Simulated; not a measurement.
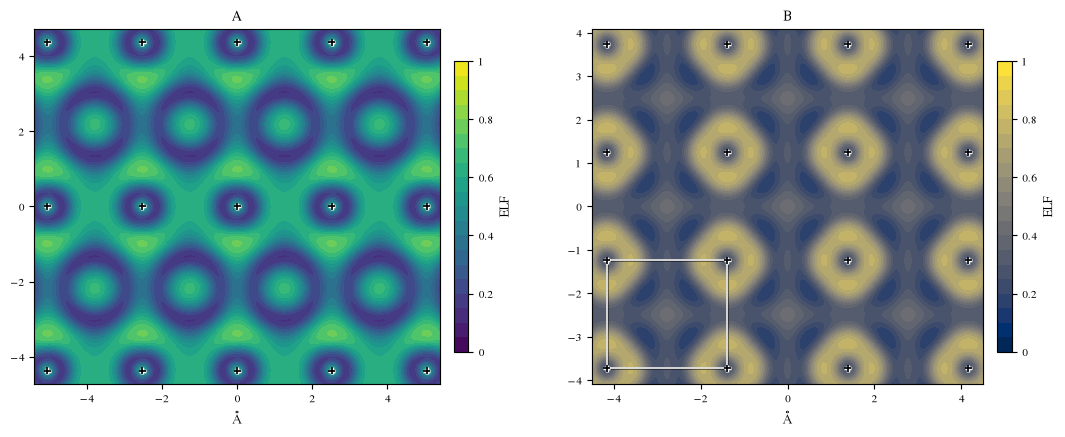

The electron localisation function of 2 systems, each on a plane through atoms (crosses mark nuclei in the plane).

All numbers below come from an electronic-structure code, DFT r2SCAN, scalar-relativistic, plane waves, PAW.

System 1: Ta$_{2}$Si, the (11̄0) plane of the conventional cell. Space group I4/mcm; a cell that goes back to a database of computed crystals (as listed there, or changed since), not necessarily the ambient phase.

```
Ta Si
1.0
     6.17553    0.00000    0.00000
     0.00000    6.17553    0.00000
     0.00000    0.00000    5.04728
Ta Si
8 4
Direct
  0.33641 0.16359 0.50000
  0.83641 0.66359 0.00000
  0.33641 0.83641 0.00000
  0.83641 0.33641 0.50000
  0.16359 0.33641 0.00000
  0.66359 0.83641 0.50000
  0.66359 0.16359 0.00000
  0.16359 0.66359 0.50000
  0.00000 0.00000 0.25000
  0.50000 0.50000 0.75000
  0.00000 0.00000 0.75000
  0.50000 0.50000 0.25000
```

System 2: Mo, the (010) plane of the conventional cell. Space group P6/mmm; a cell that goes back to a database of computed crystals (as listed there, or changed since), not necessarily the ambient phase; computed without spin polarisation.

**Match each panel to its system.**

Panel A is system 1, Ta$_{2}$Si: the plane holds Si. Si–Si (2.52 Å): the ELF peaks at about 0.65 between the atoms. Panel B is system 2, Mo: the plane holds Mo. Mo–Mo (2.49 Å): the ELF is about 0.30 at the midpoint.

Of two timed runs behind this (r2SCAN single point), the shorter needed 26 s of wall time and the longer 96 s, on one thread of AMD EPYC 7R43 (Zen 3) or Intel Xeon at 2.5 GHz (Skylake/Cascade Lake). Launch command: `dft run input.yaml --threads 1 --pin off --max-ram 2560MiB --backend cpu --events-out ev --progress --plain --runs-dir out`. The hosts were shared, and the program was a development build.
